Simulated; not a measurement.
## Ti₃AlN: single-point calculation (part 2 of 2)

Ti₃AlN (5 atoms in the cell); DFT, r2SCAN, plane waves, PAW, Ueff = 20 eV on Ti d, spin-polarised; cutoff 500 eV, 10×10×10 k-mesh, Gaussian smearing of 0.1 eV, collinear spins. The structure derives from a Materials Project entry. Some settings of this run were made unusual or wrong on purpose.

Geometry of the input (Å; fractional positions):
```
4.1267  0.0000  0.0000
0.0000  4.1267  0.0000
0.0000  0.0000  4.1267
Ti 0.5000  0.0000  0.5000
Ti 0.5000  0.5000  0.0000
Ti 0.0000  0.5000  0.5000
Al 0.0000  0.0000  0.0000
N  0.5000  0.5000  0.5000
```

Output, continued
```
SCF iter   1: F=—  HF=-8395.211162 eV  |F-HF|=—  |Δ(HF+E_count)|=         —  Δρ=8.19e-2 (↑8.19e-2 ↓6.41e-2)  dr2=1.90e1  dr2_τ=3.28e-1  dr2_m=3.81e-1  M=3.553 μB ∫|m|=3.787 μB  β_m=0.30  ethr=3.10e-3  ⟨swp⟩=7.3  Hψ=16165  notcnv=0
preconditioner: auto → Kerker (q_TF=auto, 2.523 Å⁻¹)  [metal: Δε(μ)=0.013 eV  Ē_g=8.673 eV  σ=0.100 eV  W_gap=0.07  n_scr=18 (ndim 8)  ℏωp=18.8 eV  f_vac=0.000  D(μ)=3.95/eV (n_scr^D=32)]
spin=Collinear: Kerker preconditioning applied to the charge; magnetization (m = ρ↑ − ρ↓) channel mixes plain (no charge-response kernel on spin).
SCF iter   2: F=—  HF=-8392.814052 eV  |F-HF|=—  |Δ(HF+E_count)|=    2.40e0  Δρ=4.49e-2 (↑3.94e-2 ↓4.49e-2)  dr2=6.91e0  dr2_τ=2.52e-2  dr2_m=1.16e-1  M=3.899 μB ∫|m|=4.288 μB  β_m=1.00  ethr=3.10e-3  ⟨swp⟩=3.4  Hψ=8157  notcnv=0  defer=178  κ⁻¹=1.0e0(r=1)
SCF iter   3: F=—  HF=-8392.587641 eV  |F-HF|=—  |Δ(HF+E_count)|=   2.26e-1  Δρ=3.64e-2 (↑3.64e-2 ↓1.95e-2)  dr2=4.87e-1  dr2_τ=7.40e-2  dr2_m=3.01e-1  M=4.516 μB ∫|m|=5.455 μB  β_m=1.00  ethr=3.10e-3  ⟨swp⟩=4.5  Hψ=8964  notcnv=0  defer=182  κ⁻¹=3.3e-3(r=2)
SCF iter   4: F=—  HF=-8394.483601 eV  |F-HF|=—  |Δ(HF+E_count)|=    1.90e0  Δρ=1.24e-2 (↑1.24e-2 ↓1.02e-2)  dr2=2.86e-1  dr2_τ=9.58e-3  dr2_m=2.09e-2  M=4.827 μB ∫|m|=5.820 μB  β_m=1.00  ethr=1.11e-3  ⟨swp⟩=3.9  Hψ=8095  notcnv=0  defer=223  κ⁻¹=1.3e-3(r=3)
SCF iter   5: F=—  HF=-8396.702977 eV  |F-HF|=—  |Δ(HF+E_count)|=    2.22e0  Δρ=3.32e-2 (↑3.32e-2 ↓1.22e-2)  dr2=1.42e0  dr2_τ=1.67e-2  dr2_m=1.51e-1  M=5.632 μB ∫|m|=6.533 μB  β_m=1.00  ethr=6.50e-4  ⟨swp⟩=3.2  Hψ=5332  notcnv=0  defer=220  κ⁻¹=3.8e-4(r=4)
SCF iter   6: F=—  HF=-8400.951316 eV  |F-HF|=—  |Δ(HF+E_count)|=    4.25e0  Δρ=8.12e-2 (↑8.12e-2 ↓2.45e-2)  dr2=1.03e1  dr2_τ=7.50e-2  dr2_m=6.71e-1  M=6.897 μB ∫|m|=7.840 μB  β_m=1.00  ethr=6.50e-4  ⟨swp⟩=6.3  Hψ=25115  notcnv=0  defer=29  κ⁻¹=1.5e-4(r=5)
automatic band count: the SCF goes on with 34 bands, as 29 were too few: the levels above may hold too much charge
SCF iter   7: F=—  HF=-8407.381208 eV  |F-HF|=—  |Δ(HF+E_count)|=    6.43e0  Δρ=1.07e-1 (↑1.07e-1 ↓4.61e-2)  dr2=2.26e1  dr2_τ=8.98e-2  dr2_m=7.38e-1  M=8.013 μB ∫|m|=8.947 μB  β_m=1.00  ethr=6.50e-4  ⟨swp⟩=2.7  Hψ=6816  notcnv=0  defer=677  κ⁻¹=1.2e-4(r=6)
SCF iter   8: F=—  HF=-8414.270673 eV  |F-HF|=—  |Δ(HF+E_count)|=    6.89e0  Δρ=1.10e-1 (↑1.10e-1 ↓6.38e-2)  dr2=2.96e1  dr2_τ=8.32e-2  dr2_m=4.67e-1  M=8.754 μB ∫|m|=9.394 μB  β_m=1.00  ethr=6.50e-4  ⟨swp⟩=2.4  Hψ=5523  notcnv=0  defer=663  κ⁻¹=5.6e-5(r=7)
SCF iter   9: F=—  HF=-8418.855538 eV  |F-HF|=—  |Δ(HF+E_count)|=    4.58e0  Δρ=1.10e-1 (↑1.10e-1 ↓7.07e-2)  dr2=3.23e1  dr2_τ=8.41e-2  dr2_m=3.37e-1  M=9.093 μB ∫|m|=9.495 μB  β_m=1.00  ethr=6.50e-4  ⟨swp⟩=2.0  Hψ=4517  notcnv=0  defer=656  κ⁻¹=2.0e-6(r=8)
SCF iter  10: F=—  HF=-8422.361701 eV  |F-HF|=—  |Δ(HF+E_count)|=    3.51e0  Δρ=1.15e-1 (↑1.15e-1 ↓7.53e-2)  dr2=3.56e1  dr2_τ=9.17e-2  dr2_m=3.38e-1  M=9.276 μB ∫|m|=9.525 μB  β_m=1.00  ethr=6.50e-4  ⟨swp⟩=2.2  Hψ=5439  notcnv=0  defer=653  κ⁻¹=8.1e-7(r=8)
SCF iter  11: F=—  HF=-8421.848757 eV  |F-HF|=—  |Δ(HF+E_count)|=   5.13e-1  Δρ=1.08e-1 (↑1.08e-1 ↓7.32e-2)  dr2=3.29e1  dr2_τ=9.38e-2  dr2_m=2.59e-1  M=9.389 μB ∫|m|=9.480 μB  β_m=1.00  ethr=6.50e-4  ⟨swp⟩=2.7  Hψ=6316  notcnv=0  defer=649  κ⁻¹=1.1e-6(r=8)
SCF iter  12: F=—  HF=-8423.186688 eV  |F-HF|=—  |Δ(HF+E_count)|=    1.34e0  Δρ=1.12e-1 (↑1.12e-1 ↓7.39e-2)  dr2=3.44e1  dr2_τ=9.38e-2  dr2_m=2.90e-1  M=9.444 μB ∫|m|=9.475 μB  β_m=1.00  ethr=6.50e-4  ⟨swp⟩=2.1  Hψ=5006  notcnv=0  defer=642  κ⁻¹=1.2e-6(r=8)
SCF iter  13: F=—  HF=-8424.187680 eV  |F-HF|=—  |Δ(HF+E_count)|=    1.00e0  Δρ=1.15e-1 (↑1.15e-1 ↓7.56e-2)  dr2=3.58e1  dr2_τ=9.48e-2  dr2_m=3.00e-1  M=9.460 μB ∫|m|=9.482 μB  β_m=1.00  ethr=6.50e-4  ⟨swp⟩=2.0  Hψ=4351  notcnv=0  defer=640  κ⁻¹=3.3e-6(r=8)
SCF iter  14: F=—  HF=-8422.509924 eV  |F-HF|=—  |Δ(HF+E_count)|=    1.68e0  Δρ=1.09e-1 (↑1.09e-1 ↓7.52e-2)  dr2=3.29e1  dr2_τ=1.05e-1  dr2_m=2.28e-1  M=9.450 μB ∫|m|=9.472 μB  β_m=1.00  ethr=6.50e-4  ⟨swp⟩=3.1  Hψ=7513  notcnv=0  defer=637  κ⁻¹=6.2e-6(r=8)
SCF iter  15: F=—  HF=-8423.571551 eV  |F-HF|=—  |Δ(HF+E_count)|=    1.06e0  Δρ=1.13e-1 (↑1.13e-1 ↓7.45e-2)  dr2=3.41e1  dr2_τ=1.08e-1  dr2_m=2.92e-1  M=9.451 μB ∫|m|=9.473 μB  β_m=1.00  ethr=6.50e-4  ⟨swp⟩=2.6  Hψ=6505  notcnv=0  defer=637  κ⁻¹=7.7e-6(r=8)
SCF iter  16: F=—  HF=-8428.160345 eV  |F-HF|=—  |Δ(HF+E_count)|=    4.59e0  Δρ=1.32e-1 (↑1.32e-1 ↓8.40e-2)  dr2=4.32e1  dr2_τ=1.41e-1  dr2_m=4.27e-1  M=9.400 μB ∫|m|=9.430 μB  β_m=1.00  ethr=6.50e-4  ⟨swp⟩=3.5  Hψ=8279  notcnv=0  defer=640  κ⁻¹=3.1e-6(r=8)
SCF iter  17: F=—  HF=-8422.666804 eV  |F-HF|=—  |Δ(HF+E_count)|=    5.49e0  Δρ=1.05e-1 (↑1.05e-1 ↓7.82e-2)  dr2=3.49e1  dr2_τ=1.74e-1  dr2_m=1.62e-1  M=9.408 μB ∫|m|=9.429 μB  β_m=1.20  ethr=6.50e-4  ⟨swp⟩=4.0  Hψ=9588  notcnv=0  defer=640
Mixer restart at iter 17: flushing history
spin-set hold released at iteration 17 (site moments' squared step at or under half its running peak, from the soft ceiling on): the magnetisation degrees of freedom join the quasi-Newton model from the next iteration; the mixer history was flushed
SCF iter  18: F=—  HF=-8416.445486 eV  |F-HF|=—  |Δ(HF+E_count)|=    6.22e0  Δρ=7.02e-2 (↑5.50e-2 ↓7.02e-2)  dr2=1.94e1  dr2_τ=5.74e-2  dr2_m=5.80e-2  M=9.337 μB ∫|m|=9.366 μB  β_m=1.20  ethr=6.50e-4  ⟨swp⟩=3.8  Hψ=8870  notcnv=0  defer=620  κ⁻¹=1.0e0(r=1)
SCF iter  19: F=—  HF=-8411.222087 eV  |F-HF|=—  |Δ(HF+E_count)|=    5.22e0  Δρ=6.65e-2 (↑6.65e-2 ↓2.24e-2)  dr2=4.35e0  dr2_τ=1.45e-1  dr2_m=6.45e-1  M=7.603 μB ∫|m|=9.216 μB  β_m=1.20  ethr=6.50e-4  ⟨swp⟩=4.6  Hψ=10102  notcnv=0  defer=613  κ⁻¹=3.0e-2(r=2)
SCF iter  20: F=—  HF=-8411.401040 eV  |F-HF|=—  |Δ(HF+E_count)|=   1.79e-1  Δρ=3.54e-2 (↑3.54e-2 ↓1.60e-2)  dr2=1.55e0  dr2_τ=3.50e-2  dr2_m=1.54e-1  M=7.396 μB ∫|m|=9.463 μB  β_m=1.20  ethr=6.50e-4  ⟨swp⟩=3.0  Hψ=8252  notcnv=0  defer=612  κ⁻¹=9.3e-3(r=3)
SCF iter  21: F=—  HF=-8411.332455 eV  |F-HF|=—  |Δ(HF+E_count)|=   6.86e-2  Δρ=1.48e-2 (↑1.08e-2 ↓1.48e-2)  dr2=1.45e-1  dr2_τ=9.63e-3  dr2_m=5.82e-2  M=6.783 μB ∫|m|=9.862 μB  β_m=1.20  ethr=6.50e-4  ⟨swp⟩=3.4  Hψ=7867  notcnv=0  defer=615  κ⁻¹=1.3e-3(r=4)
SCF iter  22: F=—  HF=-8411.597252 eV  |F-HF|=—  |Δ(HF+E_count)|=   2.65e-1  Δρ=1.19e-2 (↑1.19e-2 ↓6.41e-3)  dr2=1.73e-1  dr2_τ=6.98e-3  dr2_m=1.87e-2  M=6.924 μB ∫|m|=9.720 μB  β_m=1.20  ethr=3.30e-4  ⟨swp⟩=2.2  Hψ=6448  notcnv=0  defer=631  κ⁻¹=1.1e-3(r=5)
SCF iter  23: F=—  HF=-8411.676498 eV  |F-HF|=—  |Δ(HF+E_count)|=   7.92e-2  Δρ=5.60e-3 (↑5.26e-3 ↓5.60e-3)  dr2=6.65e-2  dr2_τ=1.21e-3  dr2_m=1.37e-3  M=6.864 μB ∫|m|=9.666 μB  β_m=1.20  ethr=3.30e-4  ⟨swp⟩=2.2  Hψ=5086  notcnv=0  defer=631  κ⁻¹=2.8e-4(r=6)
SCF iter  24: F=—  HF=-8411.710051 eV  |F-HF|=—  |Δ(HF+E_count)|=   3.36e-2  Δρ=1.70e-3 (↑1.53e-3 ↓1.70e-3)  dr2=3.45e-3  dr2_τ=1.18e-4  dr2_m=3.49e-4  M=6.755 μB ∫|m|=9.754 μB  β_m=1.20  ethr=1.51e-4  ⟨swp⟩=3.0  Hψ=7596  notcnv=0  defer=627  κ⁻¹=4.3e-5(r=7)
SCF iter  25: F=—  HF=-8411.714796 eV  |F-HF|=—  |Δ(HF+E_count)|=   4.74e-3  Δρ=1.35e-3 (↑1.35e-3 ↓9.46e-4)  dr2=1.89e-3  dr2_τ=8.69e-5  dr2_m=4.43e-4  M=6.763 μB ∫|m|=9.729 μB  β_m=1.20  ethr=7.83e-6  ⟨swp⟩=2.9  Hψ=5858  notcnv=0  defer=627  κ⁻¹=7.5e-6(r=8)
SCF iter  26: F=—  HF=-8411.715131 eV  |F-HF|=—  |Δ(HF+E_count)|=   3.35e-4  Δρ=4.77e-4 (↑4.77e-4 ↓3.67e-4)  dr2=5.24e-4  dr2_τ=9.00e-6  dr2_m=1.78e-5  M=6.786 μB ∫|m|=9.726 μB  β_m=1.20  ethr=4.29e-6  ⟨swp⟩=2.3  Hψ=4365  notcnv=0  defer=627  κ⁻¹=4.4e-6(r=8)
SCF iter  27: F=—  HF=-8411.715299 eV  |F-HF|=—  |Δ(HF+E_count)|=   1.69e-4  Δρ=2.26e-4 (↑1.55e-4 ↓2.26e-4)  dr2=6.94e-5  dr2_τ=1.42e-6  dr2_m=6.23e-6  M=6.796 μB ∫|m|=9.725 μB  β_m=1.20  ethr=1.19e-6  ⟨swp⟩=2.9  Hψ=5864  notcnv=0  defer=627  κ⁻¹=5.5e-6(r=8)
SCF iter  28: F=—  HF=-8411.715385 eV  |F-HF|=—  |Δ(HF+E_count)|=   8.57e-5  Δρ=1.23e-4 (↑1.23e-4 ↓1.15e-4)  dr2=5.99e-5  dr2_τ=6.11e-7  dr2_m=3.70e-7  M=6.793 μB ∫|m|=9.724 μB  β_m=1.20  ethr=1.58e-7  ⟨swp⟩=3.0  Hψ=4780  notcnv=0  defer=627  κ⁻¹=4.9e-6(r=8)
SCF iter  29: F=—  HF=-8411.715408 eV  |F-HF|=—  |Δ(HF+E_count)|=   2.35e-5  Δρ=5.48e-5 (↑5.48e-5 ↓4.40e-5)  dr2=7.88e-6  dr2_τ=6.43e-8  dr2_m=4.94e-7  M=6.787 μB ∫|m|=9.726 μB  β_m=1.20  ethr=1.36e-7  ⟨swp⟩=2.1  Hψ=4403  notcnv=0  defer=627  κ⁻¹=6.4e-6(r=8)
SCF iter  30: F=—  HF=-8411.715410 eV  |F-HF|=—  |Δ(HF+E_count)|=   1.66e-6  Δρ=3.97e-5 (↑3.97e-5 ↓2.68e-5)  dr2=1.96e-6  dr2_τ=3.73e-8  dr2_m=1.70e-7  M=6.788 μB ∫|m|=9.726 μB  β_m=1.20  ethr=1.79e-8  ⟨swp⟩=2.9  Hψ=4944  notcnv=0  defer=627  κ⁻¹=8.6e-6(r=8)
SCF iter  31: F=—  HF=-8411.715412 eV  |F-HF|=—  |Δ(HF+E_count)|=   1.83e-6  Δρ=1.30e-5 (↑1.25e-5 ↓1.30e-5)  dr2=2.15e-7  dr2_τ=8.42e-9  dr2_m=5.25e-9  M=6.790 μB ∫|m|=9.725 μB  β_m=1.20  ethr=4.45e-9  ⟨swp⟩=2.9  Hψ=4861  notcnv=0  defer=627  κ⁻¹=5.3e-6(r=8)
SCF iter  32: F=—  HF=-8411.715413 eV  |F-HF|=—  |Δ(HF+E_count)|=   8.74e-7  Δρ=7.91e-6 (↑7.82e-6 ↓7.91e-6)  dr2=7.25e-8  dr2_τ=2.78e-9  dr2_m=6.58e-9  M=6.790 μB ∫|m|=9.725 μB  β_m=1.20  ethr=2.27e-10  ⟨swp⟩=15.3  Hψ=28686  notcnv=0  κ⁻¹=6.6e-6(r=8)
SCF iter  33: F=-8411.715413 eV  HF=-8411.715413 eV  |F-HF|=3.79e-8  |Δ(HF+E_count)|=   2.96e-7  Δρ=4.84e-6 (↑4.84e-6 ↓4.23e-6)  dr2=3.93e-8  dr2_τ=8.18e-10  dr2_m=2.23e-9  M=6.790 μB ∫|m|=9.725 μB  ethr=1.65e-10  ⟨swp⟩=4.9  Hψ=10794  notcnv=0
SCF 1 converged in 33 iterations: F = -8411.715413 eV  dr2 = 3.93e-8
  greatest PAW one-centre occupation: 1.012 electrons in one spin orbital (limit 2), on the Ti atom at site 1 (counted from 0), in its partial waves of l = 1
```

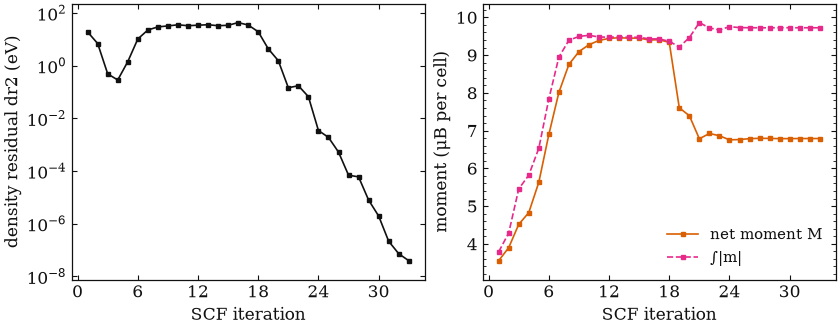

*Convergence of the self-consistent field: density residual dr2 and magnetic moment against the SCF iteration.*

The residual lingers near 30 from about step 7 to 18 before it falls again. The net moment goes from 3.6 to 6.8 μB per cell, with excursions between 3.6 and 9.5 on the way.

```
the search or the solves at the SCF's close seem to have found levels that the self-consistency loop had missed (the run counts 1). By its estimate they hold under 1e-12 electrons; where the run keeps them, the occupations were computed again with them
WARN: an SCF from ferrimagnetic starting moments (-2.46, 2.46, 2.46, 0.00, 0.00 Bohr magnetons, atom by atom) was not made, by what the run has read of turns of its moments that order reads lower: the deck asks for what bars it, or types moments that do (magnetization.spin_polarized, in the input reference, names some of the keys), or the run goes by scf.lower_state_search: light, the default, which as a rule tries one only behind a close that has lost an order of both signs, or on which an open d or half-filled 4f shell of a PAW file has lost a moment that was set nearer to Hund's than to what is left; or, under a Hubbard U, one that names an f shell that the input leaves bare beside given moments, or a larger moment for a shell of low spin that is given one. standard, with a start from the atoms, tries one behind each close (in a relaxation, ahead of its steps or at their end). To set out from that order, type those moments (crystal.atoms[].spin; where shells were raised to Hund's moment, beside crystal.symmetry.detect: false) under scf.lower_state_search: light. The bands of the close that named these starting moments, or of the one ahead of a search that led to it (under cold or Methfessel-Paxton smearing those of the Gaussian ahead of it) read a cost of -322.79 meV for the turn to them, carried on from a small turn (-322.79 by the pairs of d shells alone)
this state was not tested for a lower state beside it, because the mixer in use, unlike msr1, does not test its closes by its own steps (another_mixer; see scf.mixing.algorithm and scf.lower_state_search)
SCF converged after 33 iterations
Magnetization: 6.7895 μB (25.3948 up, 18.6052 down)
Absolute magnetization: 9.7110 μB (∫|ρ↑−ρ↓|, with the PAW one-centre terms)
Spin contamination: 1.7531 ħ² per cell (⟨S²⟩ above its minimum at these occupations)
Per-site moments (μB) at R_I (Å): [(1.8255898266572848, 0.85112559052125), (1.8255898266572839, 0.85112559052125), (1.8255898266572834, 0.85112559052125), (-0.2444469075620622, 1.2036733533979613), (-1.1029004927904935, 0.85112559052125)]
Free energy (F): -8411.715413 eV
Harris-Foulkes:  -8411.715413 eV  (|F-HF|=3.79e-8)
Internal energy: -8411.702688 eV  (E = F + TS)
E sigma→0 (E₀):  -8411.709051 eV
Entropy (-TS):   -0.012725 eV (-2.545 meV/atom)
Fermi energy:    12.659724 eV
--- Per-component energies (eV) ---
  E_band       = -440.984006
  E_kinetic    = 1020.838430
  E_local      = -3333.491433  (includes V_loc(G=0)·N_el)
  E_nonlocal   = 125.056212
  E_hartree    = 1455.158648
  E_xc         = -380.907017
  E_vxc        = -522.957972  (∫ρ·V_xc dr)
  E_hubbard    = 9.407179  (on-site DFT+U / exact-exchange correction)
  E_vhub       = -72.440673  (the Hubbard potential's part of the band-sum identity)
  E_paw        = -3800.235721  (= ΣΔE_a)
  E_vpaw       = -603.318728  (= ΣTr[D̂ρ^β])
  E_aug_tail   = 0.000295  (compensation charges beyond the density's cutoff)
  E_vtau       = 35.013084  (kinetic-family band-sum trace: ∫τ·v_τ [+ j·A + Jᵃ·Aᵃ] dr)
  E_ewald      = -3506.679238
  E_core_change = -0.850044  (= ΣΔE_core)
  E_smearing   = -0.012725  (= −TS)
  E_closure    = -0.000000  (closes the sum)
  Σ components = -8411.715413   (vs F -8411.715413, Δ=0.00e0)
--- Forces (eV/Å), atoms counted from 1 ---
  atom   1  Ti     0.00000000    -0.00000000    -0.00000000
  atom   2  Ti     0.00000000     0.00000000     0.00000000
  atom   3  Ti     0.00000000     0.00000000     0.00000000
  atom   4  Al    -0.00000000     0.00000000     0.00000000
  atom   5  N      0.00000000    -0.00000000    -0.00000000
  max |Σ_I F_I| component: 7.37e-29 eV/Å
--- Stress (GPa, compression-positive) ---
       79.723498       0.000000       0.000000
       -0.000000      79.723498       0.000000
        0.000000       0.000000      79.723498
  P = ⅓ Tr σ = 79.7235 GPa (797.235 kbar)
--- Band table (eV; the first three rows and the last of 112) ---
  k-point 0 ↑: bands = ["-43.4498", "-43.3644", "-43.3644", "-19.3263", "-19.3263", "-19.3263", "-18.9485", "-18.9485", "-18.9485", "-18.7101", "-18.7101", "-18.7101", "-1.3078", "2.6398", "2.6398", "3.5433", "3.5433", "3.5433", "6.1107", "8.0330", "9.0707", "9.0707", "9.0707", "10.5625", "10.5625", "10.5625", "14.6838", "14.6838", "14.6838", "20.3683", "20.4160", "20.4160", "23.5806", "23.5806"]
  k-point 1 ↑: bands = ["-43.4467", "-43.3638", "-43.3595", "-19.3226", "-19.3226", "-19.3125", "-18.9558", "-18.9540", "-18.9540", "-18.7286", "-18.7184", "-18.7184", "-1.2626", "2.6934", "2.7171", "3.5452", "3.6046", "3.6046", "6.1178", "7.9340", "8.5339", "8.5339", "9.0709", "10.4806", "11.0547", "11.0547", "14.3274", "14.7335", "14.7335", "20.3157", "20.3890", "20.8550", "22.9758", "22.9758"]
  k-point 2 ↑: bands = ["-43.4385", "-43.3617", "-43.3466", "-19.3110", "-19.3110", "-19.2732", "-18.9749", "-18.9712", "-18.9712", "-18.7807", "-18.7390", "-18.7390", "-1.1426", "2.8468", "2.9342", "3.5499", "3.7890", "3.7890", "6.1138", "7.6216", "7.6216", "7.6514", "9.0717", "10.3204", "11.8291", "11.8291", "13.5126", "14.8768", "14.8768", "20.0701", "20.3118", "21.9510", "21.9510", "22.0057"]
  k-point 55 ↓: bands = ["-40.6985", "-40.6985", "-40.6985", "-17.2502", "-16.5888", "-16.5888", "-16.5888", "-16.1058", "-16.1058", "-16.1058", "-16.0469", "-16.0469", "-2.3439", "8.2914", "8.2914", "8.2914", "9.0039", "10.9885", "10.9885", "10.9885", "18.6454", "18.6454", "18.6454", "23.6990", "25.1254", "25.1254", "27.1078", "27.1078", "27.1078", "27.4095", "27.4840", "27.4840", "27.4840", "28.2952"]
Occupation matrices written to [file]
```

Outcome

- outcome: converged
- space group (tolerance 0.01 Å): Pm-3m (221)
- electrons treated: 44
- free energy: −8411.7154 eV
- Fermi energy: 12.660 eV
- gap on the k-point mesh: none (metallic)
- net moment of the cell: 6.79 μB
- integrated absolute moment: 9.71 μB
- pressure: 79.72 GPa
- largest force (length of the vector): under 0.001 eV/Å
- hardware: 1 thread of Intel Xeon (Granite Rapids), 32 GiB of memory available, shared host
- wall time: 51 s
- peak memory: 0.87 GiB

Diagnosis

This input holds a deliberate fault: an enormous or negative U (`hamiltonian.hubbard`). Such a U drives the occupations to unphysical values. The run converged all the same; its numbers are those of the faulty input and shouldn't be used. The electronic state found may not be the lowest one. The program warns: another magnetic order may lie lower; the state was not tested for a lower one.
